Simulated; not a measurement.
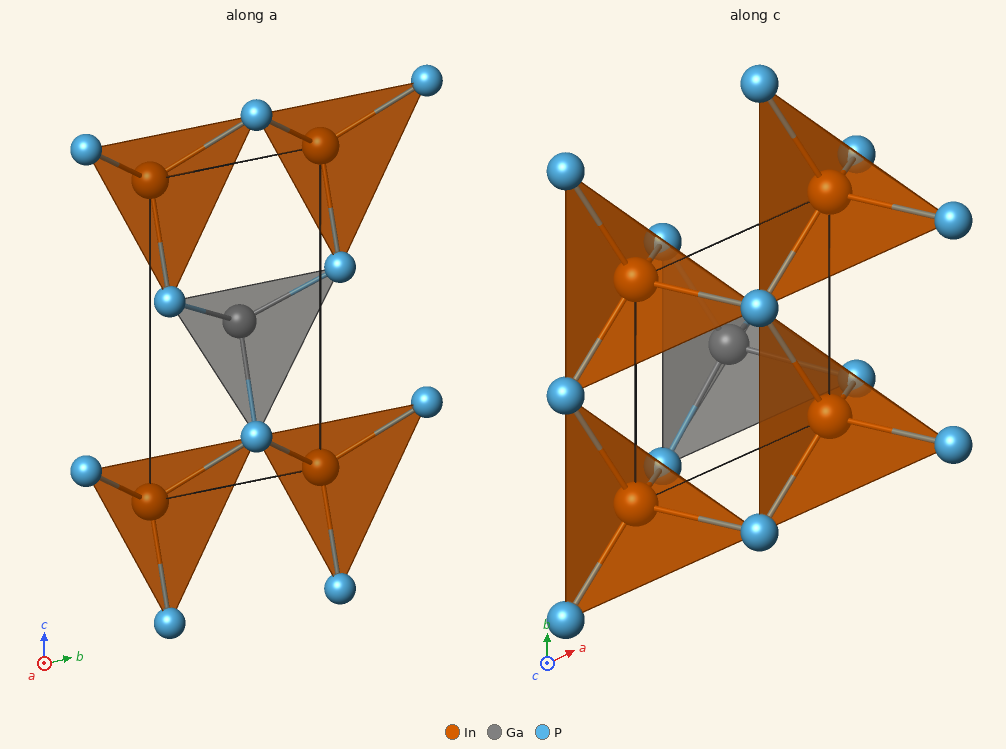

The crystal in a polyhedral representation, seen along the a axis and along the c axis. Thin lines show the unit cell, with boundary atoms drawn in all their periodic places. Some atoms of the next cells are drawn as well.

InGaP2, a = 3.73 Å, b = 3.97 Å, c = 6.77 Å, α = 73.03°, β = 74.56°, γ = 62.80°.

Level of theory and settings: DFT r2SCAN, scalar-relativistic, plane waves, PAW, plane waves up to 500 eV, k-points about 0.16 Å⁻¹ apart, Gaussian smearing of 0.05 eV, no spin polarisation.

How large a gap does the method give, if there is one?

Answer. A semiconductor at this level, with a gap of 0.79 eV on the k-mesh (the true edges may lie between mesh points, so the gap can be somewhat smaller).

Give the pressure and its sign.

Answer. The computed pressure is 8.8 GPa (compressed: it would expand). The stress isn't hydrostatic: its largest component is 10.4 GPa in size.

The initial geometry was a structure listed in the Materials Project. The cell was then strained or its atoms displaced on purpose. It went into a calculation with the program.

At this level of theory the run's own cell isn't at rest (compressed, at 9 GPa and force components up to 2.2 eV/Å), so its distances can differ from those at equilibrium, the more so the softer the solid.

The r2SCAN single point behind this (4 atoms in its input) needed 5 min on 2 threads of Intel Xeon at 2.5 GHz (Skylake/Cascade Lake), with a peak memory of 1.9 GiB. Command: `dft run input.yaml --threads 2 --pin off --max-ram 5120MiB --backend cpu --events-out ev --progress --plain --runs-dir out`. The host was shared, and the program was a development build.
